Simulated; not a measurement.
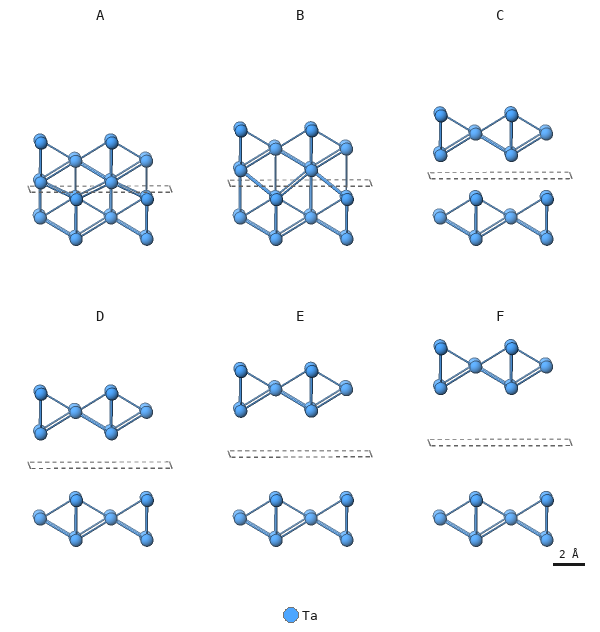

A scan of solid Ta (Im-3m) along one coordinate. A ball-and-stick model of the layers on both sides of the dashed plane, seen from the side, nearly along that plane.

The calculation used DFT PBE, scalar-relativistic, plane waves, PAW. Set-up: plane-wave cutoff 420 eV; k-point mesh 16 × 10 × 5; occupations gaussian; smearing width 0.15 eV; no spin polarisation. Energies (free energies at the smearing named) are counted from the cell as listed in its source, which wasn't relaxed.

**Which coordinate changes from frame to frame?**

The crystal is pulled apart rigidly along the normal of the (−1 1 2) plane of the conventional cell, at a cut between a plane of Ta below and one of Ta above, 1.35 Å apart. In the frames the opening is −0.30 Å (A), 0.50 Å (B), 1.50 Å (C), 3.00 Å (D), 4.50 Å (E), 6.00 Å (F). One cut stands in each cell, which starts 9.4 Å high; nothing is relaxed, and the dashed outline marks the cut. Their energies are 0.71 J/m², 0.79 J/m², 3.56 J/m², 5.30 J/m², 5.65 J/m², 5.69 J/m².

Time and hardware: 12 of the runs behind this (PBE single point; inputs of 7 atoms) needed 54 s to 2.5 min of wall time each (median 62 s), on 2 threads of Arm Neoverse V2. The hosts were shared, so the times are rough. The program was a development build.
